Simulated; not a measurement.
Al$_{3}$Cu: several calculations on one system

### Relaxation

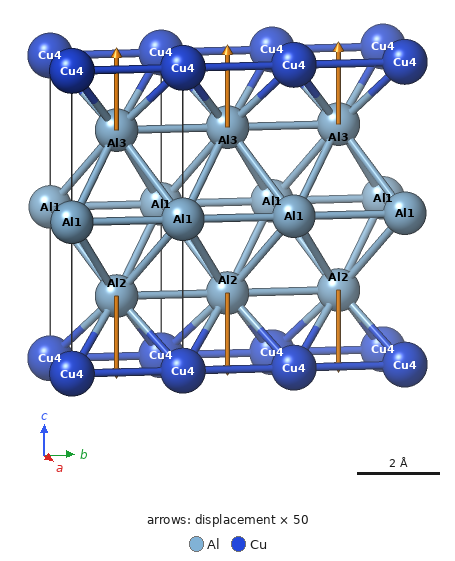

A relaxation of crystalline Al₃Cu (set up in P4/mmm). The starting structure is drawn; orange arrows show the displacements (the part carried along by the change of the cell is left out), magnified 50 times.

The picture is a ball-and-stick view of the cell of the calculation, repeated 1 × 3 × 1 with one cell outlined, seen slightly off an axis.

Theory: DFT PBEsol, scalar-relativistic, plane waves, PAW. Set-up: plane-wave cutoff 420 eV; k-point mesh 16 × 16 × 6; occupations gaussian; smearing width 0.1 eV; no spin polarisation; cell and atoms relaxed; force threshold 0.005 eV/Å; at most 80 steps.

Q: What did the optimiser do to the structure, and how much energy did it gain?

A: Over 2 accepted moves (3 points after the start) the energy falls by 3.1 meV per atom. The largest force component goes from 0.22 to 0.0023 eV/Å. The pressure goes from 0.92 to −0.01 GPa. At 1 point the geometry stayed and the basis and grid were re-selected for the new cell (energy shift of 0.1 meV per atom at most each time). The largest moves relative to the cell, 0.041 Å, are those of Al2 and Al3. Al3 goes along +c. Cu stays in place. The volume changes by +1.3 %, with a = b 2.778 → 2.780 Å (0.0 %), c 7.513 → 7.603 Å (+1.2 %). Among the contacts that change: Al1–Al2 2.845 → 2.894 Å, Al2–Cu4 2.597 → 2.584 Å. The space group stays P4/mmm (No. 123). Cost: 24 s on 2 threads of Arm Neoverse V2, with other jobs on the host, peak memory 0.46 GiB.

### Scan

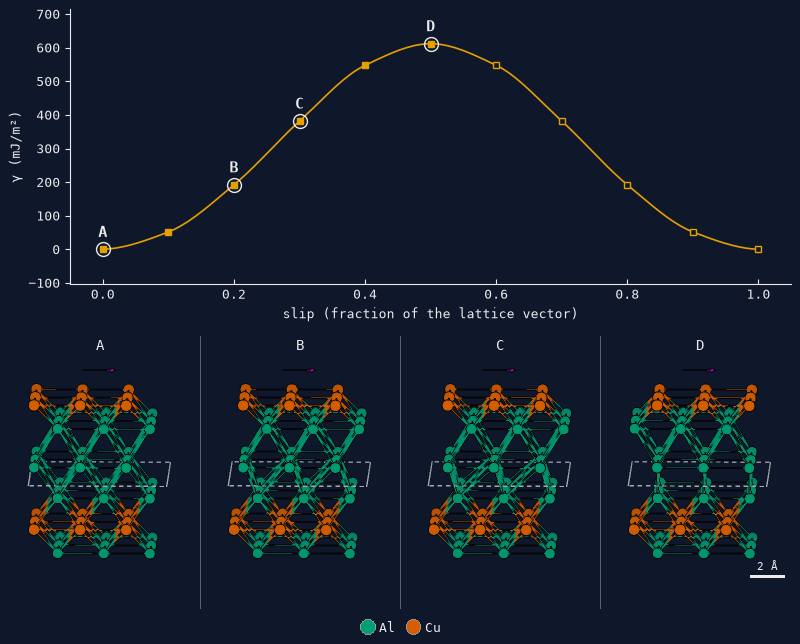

A scan of crystalline Al3Cu (P4/mmm): the crystal above a cut along the (0 0 1) plane of the conventional cell (between a plane of Al below and one of Al above, 2.12 Å apart) is slid rigidly by fractions of an in-plane lattice vector 2.78 Å long (a generalised stacking fault). One cut stands in each cell, which starts 15.2 Å high; nothing is relaxed, and the dashed outline marks the cut, the arrow on top the direction of slip. The lettered frames are marked on the plot. Hollow markers are points alike by symmetry, not computed again. A ball-and-stick model of the layers on both sides of the cut, seen from the side, nearly along the cut plane.

All numbers below come from DFT PBEsol, scalar-relativistic, plane waves, PAW. (plane-wave cutoff 420 eV; k-point mesh 17 × 17 × 3; occupations gaussian; smearing width 0.15 eV; no spin polarisation). Energies (free energies at the smearing named) are counted from the relaxed crystal.

**What does the scan show?**

The curve starts and ends at zero, since a full lattice vector restores the crystal. Its highest computed point is 612 mJ/m² at slip 0.50, which the unstable stacking-fault energy of this rigid path equals or slightly exceeds. No local minimum shows among the points, so there is no metastable fault on this line. The path is symmetric about half-way. Relaxation across the fault would lower the values.

### Scan

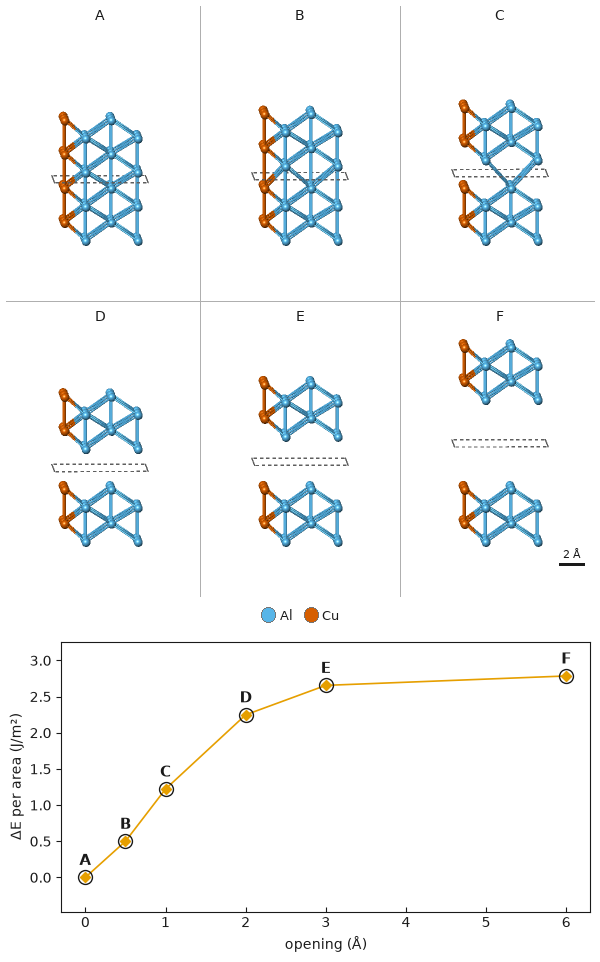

Energy scan for a crystal of Al3Cu (P4/mmm), in which the crystal is pulled apart rigidly along the normal of the (1 0 0) plane of the conventional cell, at a cut between a plane of Al/Cu below and one of Al above, 1.39 Å apart. One cut stands in each cell, which starts 8.3 Å high; nothing is relaxed, and the dashed outline marks the cut. The lettered frames are marked on the plot. The picture is a ball-and-stick view of the layers on both sides of the cut, seen from the side, nearly along the cut plane.

These are results of an electronic-structure code, DFT PBEsol, scalar-relativistic, plane waves, PAW, not measurements. (plane-wave cutoff 420 eV; k-point mesh 17 × 6 × 6; occupations gaussian; smearing width 0.15 eV; no spin polarisation). Energies (free energies at the smearing named) are counted from the relaxed crystal.

Question: Read off the main features of the energy profile.

Answer: At the widest opening, 6.00 Å, the energy has risen by 2.785 J/m², where the curve has levelled off: this is the ideal work of separation, the sum of the two unrelaxed surface energies of a slab 8.3 Å thick. The steepest rise lies between 0.50 Å and 1.00 Å, with a mean traction of about 14 GPa.
